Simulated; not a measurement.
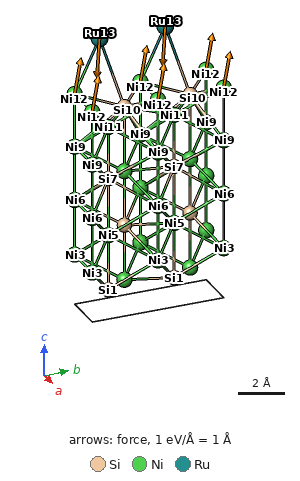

Starting geometry of a slab of composition Si₄Ni₈Ru (cut from the P6_3/mmc phase) with the computed forces as orange arrows. The picture is a ball-and-stick view of the 1 × 2 repeat of the cell, outlined in the plane, without the vacuum, seen slightly off an axis.

Case: Ru put at a bridge Si-Ni site. The slab is the (0 0 1) face of SiNi2 with Ru on it. 6 atoms are held fixed.

Method: DFT PBEsol, scalar-relativistic, plane waves, PAW. (plane-wave cutoff 420 eV; k-point mesh 9 × 9 × 1; occupations gaussian; smearing width 0.1 eV; collinear spin; dipole correction; atoms relaxed in a fixed cell; force threshold 0.03 eV/Å; at most 70 steps)

> What follows when this structure is relaxed?

It isn't relaxed: the largest force vector, on the Ru atom, is 1.85 eV/Å. The final displacements follow the starting forces only in part (cosine between the two patterns 0.58). The Ru atom moves most: 1.86 Å at 37° to the normal (−c side). By element the largest moves are Ru 1.86 Å, Si 0.63 Å, Ni 0.32 Å. The cell doesn't change. Near-neighbour distances that change, for instance: Ni–Ru 3.845 → 2.342 Å, Ru–Si 3.318 → 2.255 Å, Ni–Si 2.907 → 2.289 Å, Ni–Si 2.330 → 2.720 Å. New near contacts form, among them: Ni–Ru (3.84 → 2.34 Å). Over 12 geometry steps the energy falls by 3.042 eV per cell of the calculation. The largest force component left free by the constraints goes from 1.8 to 0.0043 eV/Å.

Limits of the set-up: the periodic images lie only 3.9 Å apart, so the values are limited by the cell's size.

Run time: the PBEsol relaxation behind this (13 atoms in its input) took 16 min of wall time on 4 threads of Intel Xeon Platinum 8488C (Sapphire Rapids), with a peak memory of 2.2 GiB. Launch command: `dft run input.yaml --threads 4 --pin off --max-ram 10240MiB --backend cpu --events-out ev --progress --plain --runs-dir out`. The host was shared, so the time is rough. The program was a development build.
